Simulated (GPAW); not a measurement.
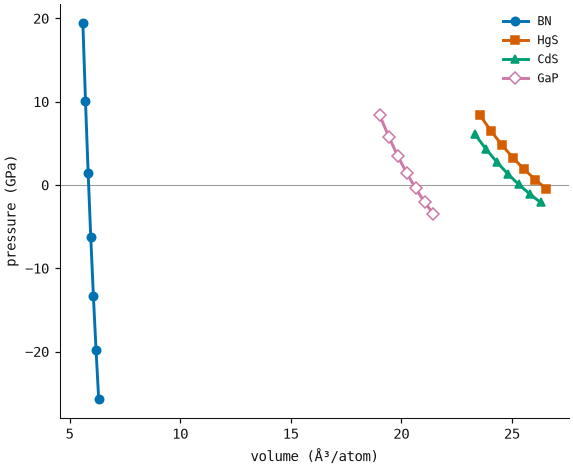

Method: PAW DFT in plane waves, on a grid or in atomic orbitals, no spin polarisation; energies at scaled volumes of the given cell, shape and fractions fixed, counted from the fit's minimum, third-order Birch-Murnaghan fit (GPAW 26.7.0). Level: r2SCAN.

```csv
setting,value
occupations,Fermi–Dirac
smearing width,0.05 eV
potentials,GPAW PAW data sets (gpaw data 1.2.1)
```

**Figure.** Pressure against volume, with one curve for each compound, for BN, CdS, GaP and HgS (all in space group F-43m (No. 216)).

Settings that differ: BN: wave cutoff 800 eV, k mesh 10×10×10; HgS: wave cutoff 600 eV, k mesh 8×8×8; CdS: wave cutoff 600 eV, k mesh 6×6×6; GaP: wave cutoff 600 eV, k mesh 8×8×8.

The fitted equilibrium volumes, smallest first, are BN 5.881, GaP 20.561, CdS 25.363, HgS 26.371 Å³/atom. The fitted bulk moduli, smallest first, are HgS 57.5, CdS 60.9, GaP 90.5, BN 391.0 GPa. For BN, the pressure falls from 19.46 GPa at volume 5.6017 Å³/atom to −25.66 GPa at 6.3168 Å³/atom, and changes sign near 5.86 Å³/atom. For HgS, the pressure falls from 8.43 GPa at volume 23.54 Å³/atom to −0.44 GPa at 26.55 Å³/atom, and changes sign near 26.35 Å³/atom. For CdS, the pressure falls from 6.12 GPa at volume 23.32 Å³/atom to −2.09 GPa at 26.30 Å³/atom, and changes sign near 25.34 Å³/atom.

Note: the fit and the printed pressures may not fully agree, or the minimum may lie near the end of the range; spin-orbit coupling left out, heavy elements (HgS).

Timing: 4 timed runs behind this (r2SCAN equation of state; inputs of 2 atoms) took 3.3 to 6.7 min of wall time each, on one thread of Arm Neoverse V1 or Arm Neoverse V2. The hosts were shared with other jobs.
